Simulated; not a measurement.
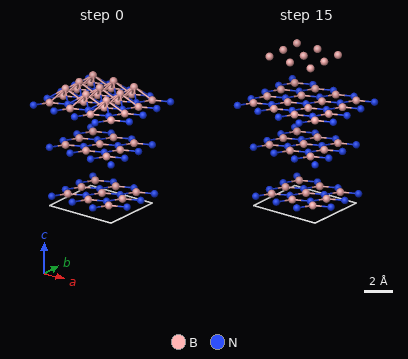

The structure of a slab of composition B4N3 (cut from the R3m phase) before (left) and after (right) a constrained relaxation, at one scale.

The picture is a ball-and-stick view of the 3 × 3 repeat of the cell, outlined in the plane, without the vacuum, seen slightly off an axis.

Case: B put at a hollow N-B site. The slab is the (0 0 1) face of BN with B on it. 2 atoms are held fixed.

Level of theory: DFT PBE+D3(BJ), scalar-relativistic, plane waves, PAW. Set-up: plane-wave cutoff 420 eV; k-point mesh 12 × 12 × 1; occupations gaussian; smearing width 0.05 eV; collinear spin; dipole correction; atoms relaxed in a fixed cell; force threshold 0.03 eV/Å; at most 70 steps.

Q: What changed between the two?

A: Over 15 geometry steps the energy falls by 7.255 eV per cell of the calculation. Largest force component left free by the constraints: 7.6 eV/Å at the start, 0.005 eV/Å at the end. The largest move is that of a B atom, 2.38 Å along the normal (+c). Largest moves by element: B 2.38 Å, N 0.03 Å. The cell doesn't change. Some distances before and after: B–N 1.683 → 3.569 Å, B–B 1.684 → 3.566 Å. Near contacts open: B–B (1.68 → 3.57 Å), B–N (1.68 → 3.57 Å). The program noted that the starting moments weren't kept.

Limits of the set-up: the periodic images lie only 2.5 Å apart, so the values are limited by the cell's size.

Timing: the PBE+D3(BJ) relaxation behind this (7 atoms in its input) took 6.5 min on one thread of Arm Neoverse V1, with a peak memory of 0.4 GiB. The command was `dft run input.yaml --threads 1 --pin off --max-ram 2560MiB --backend cpu --events-out ev --progress --plain --runs-dir out`. The host was shared, so the time is rough. The program was a development build.
